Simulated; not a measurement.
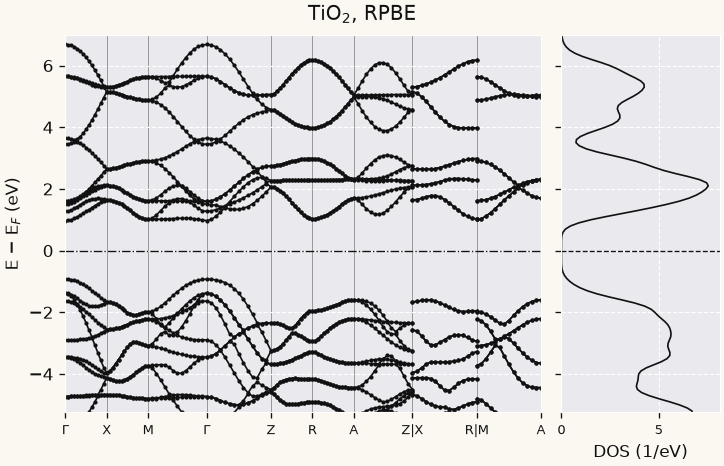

Band structure and density of states. Energies are counted from the Fermi level. The DOS curve is built from the levels of the k mesh with Gaussians 0.55 eV wide, which also blur the band edges; ripples of that width can come from the mesh.

### Which Bravais lattice do the labels of the path belong to?

A primitive tetragonal lattice: the path Γ–X–M–Γ–Z–R–A–Z|X–R|M–A runs through the special points of its Brillouin zone.

System: rutile TiO$_{2}$, space group P4_2/mnm, 6 atoms in the cell; a = 4.600 Å, c = 2.959 Å (tetragonal axes).

Level of theory: RPBE, built-in PAW, no spin polarisation, no spin-orbit coupling, 6×6×9 k mesh, 420 eV cutoff.

### Read off the fundamental gap and say whether it is direct.

A semiconductor. The gap along this path is 1.90 eV and direct: both edges lie at Γ. At M the lowest conduction band lies only 0.04 eV higher.

### How many bands meet at the valence-band top?

The top valence level at Γ is a single band, not degenerate (spin aside).

The PAW data sets were made with another functional. LDA, GGA and most meta-GGA functionals understate gaps. The cell is at 9 GPa in this functional. The cell is a database's computed one.

Time and hardware: the RPBE band structure behind this (6 atoms in its input) took 17 s of wall time on 2 threads of Intel Xeon at 2.5 GHz (Skylake/Cascade Lake), with a peak memory of 0.43 GiB. Command: `dft run input.yaml --threads 2 --pin off --max-ram 5632MiB --backend cpu --events-out ev --progress --plain --runs-dir out`. The host was shared, and the program was a development build.
